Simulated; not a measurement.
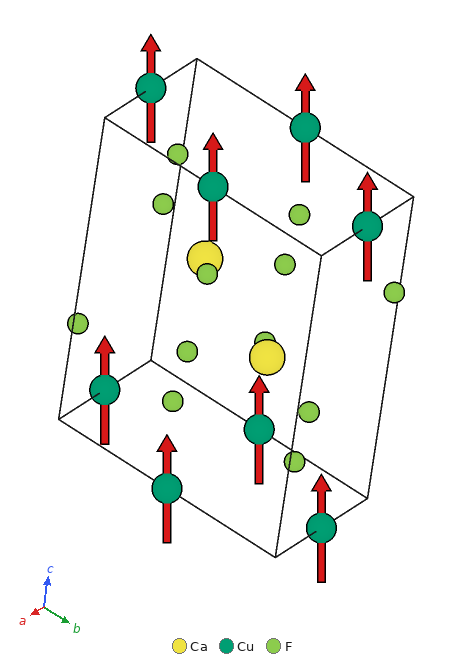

The figure gives a spheres-only picture of the atoms, viewed slightly off an axis. The cell (the run's own, in a reduced setting) is drawn as a box. Arrows are the site magnetic moments above 0.25 μB (those induced on non-metal atoms are left out); longer means larger, and red and blue are up and down (without spin-orbit coupling the axis itself is arbitrary).

This is the state reached for CaCuF4. Run with DFT PBE, scalar-relativistic, plane waves, PAW and these settings: an energy cutoff of 420 eV, k-points about 0.20 Å⁻¹ apart, Gaussian smearing of 0.02 eV, collinear spins.

What is the magnetic arrangement?

Answer. Ferromagnetic (within this cell). Site moments: 2 Cu +0.7 μB. The net spin moment of the whole cell is 2.0 μB, including what lies between the atoms and on sites without an arrow.

Its origin is a structure as deposited in the Crystallography Open Database. The structure drawn was relaxed with DFT PBE, scalar-relativistic, plane waves, PAW.

The PBE cell relaxation behind this (12 atoms in its input) took 5.8 min of wall time on one thread of Arm Neoverse V1, with a peak memory of 1.1 GiB. The host was shared with other jobs. The program was a development build.
